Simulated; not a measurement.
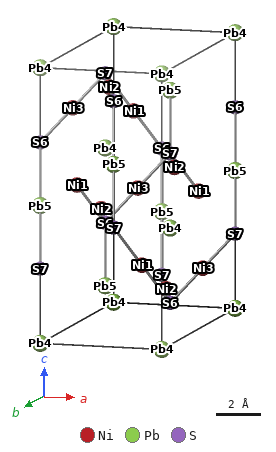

Starting structure of a crystal of Ni3Pb2S2 (built on the database type) (coarse preliminary run). The picture is a ball-and-stick view of the conventional cell (3 times the calculation's cell), seen from a free direction. Lengths and directions refer to the drawn axes.

Case: structure reported for this formula (R-3m, No. 166).

Level of theory: DFT PBE, scalar-relativistic, plane waves, PAW.

Input
```yaml
crystal:
  lattice:
    - [2.821416256, 1.6289454349, 4.6649533526]
    - [-2.821416256, 1.6289454349, 4.6649533526]
    - [0.0, -3.2578908698, 4.6649533526]
  atoms:
    - { symbol: Ni, position: [0.5, 0.0, 0.0] }
    - { symbol: Ni, position: [0.0, 0.0, 0.5] }
    - { symbol: Ni, position: [0.0, 0.5, 0.0] }
    - { symbol: Pb, position: [0.0, 0.0, 0.0] }
    - { symbol: Pb, position: [0.5, 0.5, 0.5] }
    - { symbol: S, position: [0.7290826014, 0.7290826014, 0.7290826014] }
    - { symbol: S, position: [0.2709173986, 0.2709173986, 0.2709173986] }
basis:
  ecutwfc: 420
kpoints:
  mp_grid: { grid: [6, 6, 6] }
hamiltonian:
  xc: pbe
scf:
  occupations: { method: gaussian, width: 0.1 }
  lower_state_search: "off"
output:
  forces: true
  stress: true
  eigenvalues: true
relax:
  adjacent_minimum: "off"
  f_tol: 0.04
  max_steps: 70
  cell: { stress_tol: 0.4 }
```

Run as
```bash
dft run input.yaml --threads 1 --pin off --max-ram 2560MiB --backend cpu --events-out ev --progress --plain --runs-dir out
```

> Predict the outcome.

No atom moves by more than 0.005 Å relative to the cell. The drawn cell changes at constant volume: a = b 5.643 → 5.696 Å (+0.9 %), c 13.995 → 13.734 Å (−1.9 %). Near-neighbour distances that change, for instance: Pb5–S6 3.206 → 3.143 Å, Ni1–S6 2.187 → 2.182 Å. The space group stays R-3m (No. 166). Over 3 accepted moves (4 points after the start) the energy falls by 1.1 meV per atom. The largest force component goes from 0.031 to 0.012 eV/Å. Pressure: 0.09 GPa at the start and 0.14 GPa at the end. At 1 point the geometry stayed and the basis and grid were re-selected for the new cell (energy shift of less than 0.05 meV per atom at most each time). Cost: 2.4 min on 1 thread of AMD EPYC 7571 (shared host), peak memory 0.56 GiB.

After the run, drawn alike:

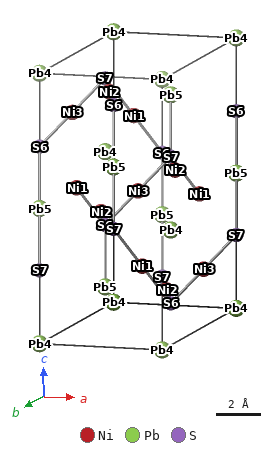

Limits of the set-up: an element that often carries a moment was run without spin polarisation.
